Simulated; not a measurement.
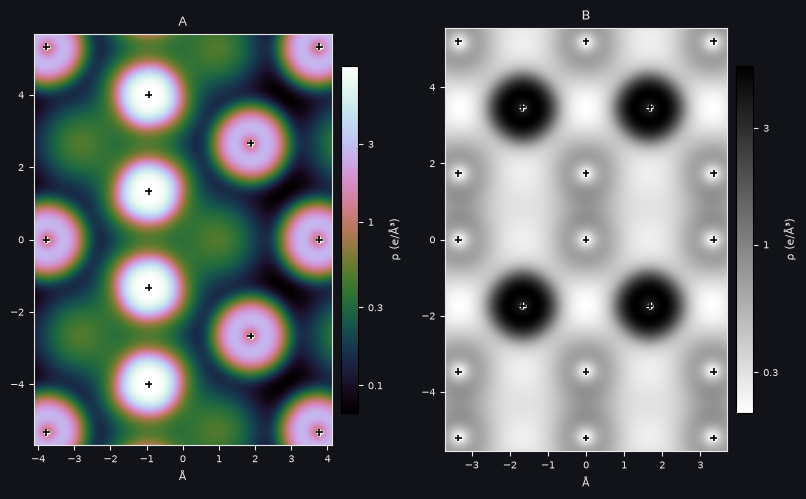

The valence charge density (pseudo) of 2 systems, each on a plane through atoms (crosses mark nuclei in the plane).

Theory: DFT r2SCAN, scalar-relativistic, plane waves, PAW.

System 1: SrIr2, the (110) plane of the conventional cell. Space group Fd-3m; changed on purpose from its base cell (volume × 0.94); computed pressure about 12 GPa in this cell; computed without spin polarisation.

System 2: B2W, the (110) plane of the conventional cell. Space group P6/mmm.

> Match each panel to its system.

Panel A is system 1, SrIr2: the plane holds Sr and Ir. Ir–Ir (2.67 Å): the density is about 0.47 e/Å³ at the midpoint. Panel B is system 2, B2W: the plane holds B and W. B–B (1.74 Å): ρ is about 0.82 e/Å³ halfway.

Run times: of two timed runs behind this (r2SCAN single point), the shorter needed 18 s of wall time and the longer 2.6 min, on one thread of Intel Xeon Platinum 8488C (Sapphire Rapids) or Intel Xeon at 2.5 GHz (Skylake/Cascade Lake). Shared hosts; development build.
